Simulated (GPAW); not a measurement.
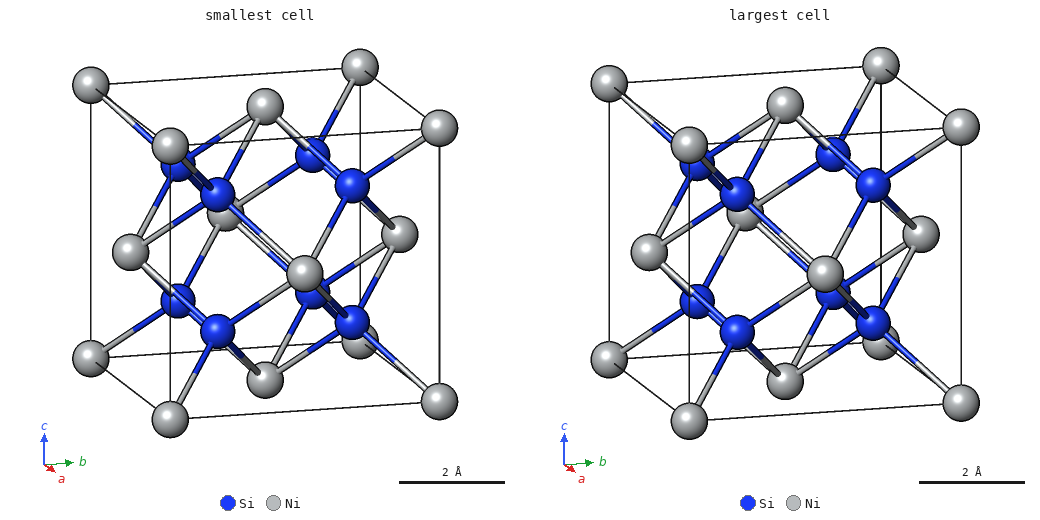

Si₂Ni, fluorite (CaF₂ type), space group Fm-3m (No. 225), relaxed (cell and atoms, zero pressure) with five choices of dispersion term on top of PBEsol; the smallest and the largest of the relaxed conventional cells are drawn to one scale (sticks follow a distance rule). The start was a structure as deposited in the Crystallography Open Database.

Alike in all runs: GPAW 26.7.0; functional PBEsol; potentials PAW data sets generated in the run's folder for this functional; cutoff 600 eV; k mesh 7 × 7 × 7 on the run's cell of 3 atoms; occupations fermi-dirac, width 0.05 eV; collinear spin, ferromagnetic start; no spin-orbit coupling. All runs are metallic.

| level | volume (Å³/atom) | a (Å) |
| --- | --- | --- |
| none | 13.14 | 5.403 |
| D3(BJ)-ATM | 12.84 | 5.361 |
| D3(BJ) | 12.77 | 5.351 |
| D3 | ? | ? |
| D4 | 12.91 | 5.371 |

Q: What does D3 give?

A: Volume 12.87 Å³/atom; a 5.366 Å. That is between D3(BJ)-ATM and D4 in volume.

Q: Order the levels by the relaxed volume, smallest first.

A: D3(BJ) (12.77 Å³/atom), D3(BJ)-ATM (12.84 Å³/atom), D3 (12.87 Å³/atom), D4 (12.91 Å³/atom), none (13.14 Å³/atom). Rows within a few tenths of a per cent can't be told apart.

Caveat: each step starts from the last one's moments, so a moment once lost doesn't come back; later steps reuse the first step's grids; pairwise dispersion terms can overbind metals strongly.

Time and hardware: 5 timed runs behind this (inputs of 3 atoms) needed 83 s to 2.7 min of wall time each (median 93 s), on one thread of Arm Neoverse V2. Among them: PBEsol cell relaxation, 83 s; PBEsol+D3 cell relaxation, 89 s; PBEsol+D3(BJ) cell relaxation, 94 s; PBEsol+D4 cell relaxation, 2.7 min. Each time covers all that its run computed. The hosts were shared with other jobs.
